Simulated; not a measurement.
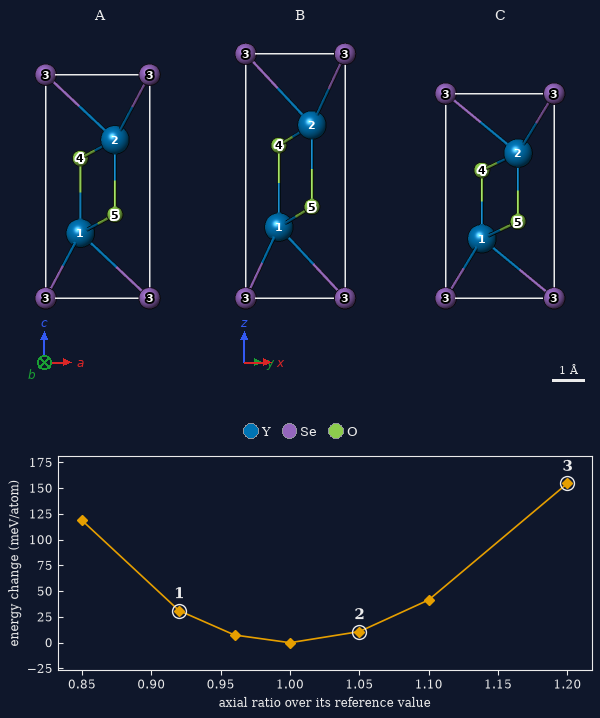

A scan of crystalline Y₂SeO₂ (P-3m1): the ratio of the cell's length along z to its lengths across, counted as 1 for the reference, is changed at fixed volume (a c/a path), with the atoms kept at their fractional coordinates. x, y and z are the Cartesian axes of the input. The frames are shuffled; the numbered points of the plot belong to them. A ball-and-stick model of the cell of the calculation, seen along the b axis.

The calculation used an electronic-structure code, DFT LDA, scalar-relativistic, plane waves, PAW. (plane-wave cutoff 420 eV; k-point mesh 9 × 9 × 6; occupations gaussian; smearing width 0.05 eV; no spin polarisation). Energies (free energies at the smearing named) are counted from the cell as listed in its source, which wasn't relaxed.

Match the frames to the points.

Answer. Point 1 is frame C (the relative ratio 0.92, 31.1 meV/atom); 2 is frame A (the relative ratio 1.05, 10.8 meV/atom); 3 is frame B (the relative ratio 1.20, 154.7 meV/atom). The lowest computed point lies at the relative ratio 1.00 (0.0 meV/atom). The end points stand at 118.8 meV/atom (0.85) and 154.7 meV/atom (1.20). The unrelaxed reference is under a pressure of −6.2 GPa. The distortion keeps the space group P-3m1. At the relative ratio 1.20 the cell of the drawing goes a 3.831 → 3.605 Å, b 3.831 → 3.605 Å, c 6.799 → 7.678 Å.

Cost: 7 of the runs behind this (LDA single point; inputs of 5 atoms) needed 15 to 22 s of wall time each (median 17 s), on one thread of Arm Neoverse N1. Launch command: `dft run input.yaml --threads 1 --pin off --max-ram 1228MiB --backend cpu --events-out ev --progress --plain --runs-dir out`. The hosts were shared, so the times are rough. The program was a development build.
